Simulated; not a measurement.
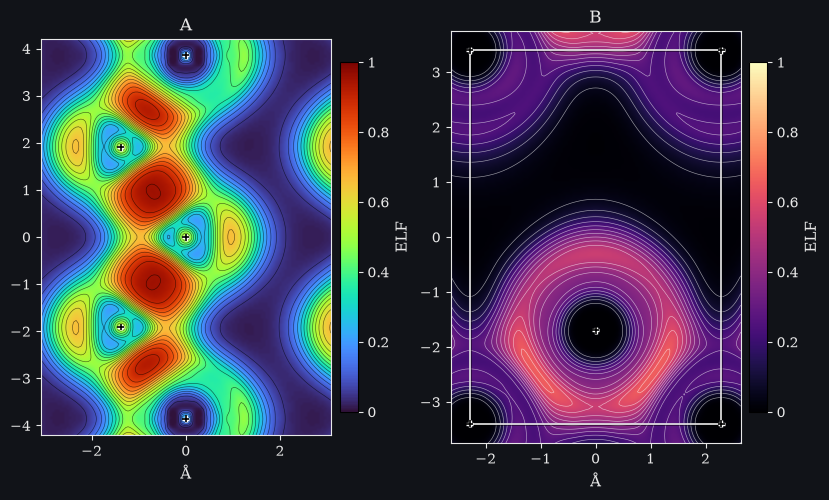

The electron localisation function of 2 systems, each on a plane through atoms (crosses mark nuclei in the plane).

The calculation used DFT PBEsol, scalar-relativistic, plane waves, PAW.

System 1: Si7Ge, the (101) plane of the conventional cell. Space group P-43m; a structure from a database of computed crystals, not necessarily the ambient phase.

System 2: InSb, the (100) plane of the conventional cell. Space group I-4m2; changed on purpose from its base cell (strain +0.0500 x Voigt [1, 0, 0, 0, 0, 0], atoms carried along).

> Match each panel to its system.

Panel A is system 1, Si7Ge: the plane holds Si and Ge. Si–Si (2.36 Å): the ELF peaks at about 0.95 between the atoms (a shared electron pair). Panel B is system 2, InSb: the plane holds In and Sb. In–Sb (2.85 Å): the ELF peaks at about 0.65 between the atoms.

Wall-clock times: PBEsol single point (2 atoms), 12 s on one thread of Intel Xeon 6975P-C (Granite Rapids); PBEsol cell relaxation (8 atoms), 19 s on 4 threads of Arm Neoverse V1. This isn't a like-for-like benchmark. The hosts were shared with other jobs. The program was a development build.
